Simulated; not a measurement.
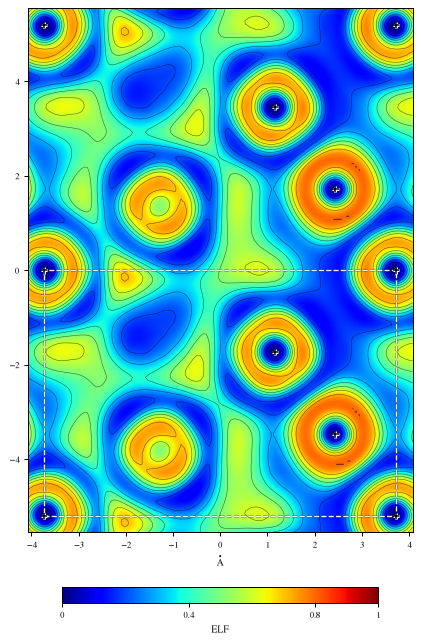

The ELF on a plane through atoms (crosses mark nuclei in the plane).

Method: DFT PBEsol, scalar-relativistic, plane waves, PAW.

Candidates:
A. Ta₃N, a = 3.00 Å, b = 3.00 Å, c = 7.45 Å, α = 90.00°, β = 90.00°, γ = 120.00°. Space group P1; a cell that goes back to a database of computed crystals (as listed there, or changed since), not necessarily the ambient phase; not relaxed (largest force 0.5 eV/Å).
B. CuO, a = 4.69 Å, b = 3.43 Å, c = 5.13 Å, α = 90.00°, β = 99.65°, γ = 90.00°. Space group Cc; not relaxed (largest force 0.8 eV/Å); computed pressure about −3 GPa in this cell; computed without spin polarisation.

> Which system is this?

Candidate A: Ta₃N on the (110) plane of the conventional cell, which holds Ta and N. Ta–N (2.16 Å): the ELF peaks at about 0.80 in the valence shell of N, 0.6 Å from its nucleus, and drops to about 0.15 between the two atoms; no localised pair shows between them.

Run times: of two timed runs behind this (PBEsol single point; inputs of 4 atoms), the shorter needed 82 s of wall time and the longer 93 s, on 1 to 2 threads of Intel Xeon at 2.7 GHz. The hosts were shared, and the program was a development build.
